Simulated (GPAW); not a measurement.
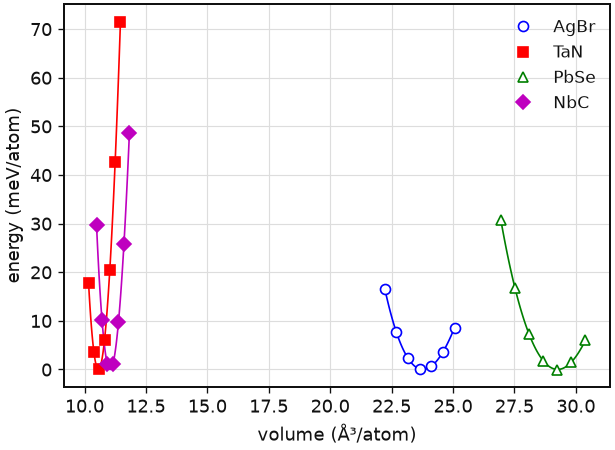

The figure shows the energy against volume, with one curve for each compound, for AgBr, NbC, PbSe and TaN (all in space group Fm-3m (No. 225)).

How it was computed, with GPAW 26.7.0: PAW DFT in plane waves, on a grid or in atomic orbitals, no spin polarisation; energies at scaled volumes of the given cell, shape and fractions fixed, counted from the fit's minimum, third-order Birch-Murnaghan fit. Level: PBE with D3.

- occupations: Fermi–Dirac
- smearing width: 0.05 eV
- potentials: GPAW PAW data sets (gpaw data 1.2.1)

Settings that differ: AgBr: wave cutoff 600 eV, k mesh 7×7×7; TaN: wave cutoff 800 eV, k mesh 8×8×8; PbSe: wave cutoff 600 eV, k mesh 6×6×6; NbC: wave cutoff 800 eV, k mesh 8×8×8.

Order the curves by fitted equilibrium volume, smallest first.

Answer. TaN 10.565, NbC 11.041, AgBr 23.776, PbSe 29.261 Å³/atom.

Keep in mind: spin-orbit coupling left out, heavy elements (PbSe).

Time and hardware: 4 timed runs behind this (PBE+D3 equation of state; inputs of 2 atoms) took 73 s to 1.7 min of wall time each, on one thread of Arm Neoverse V1 or Arm Neoverse V2. The hosts were shared with other jobs.
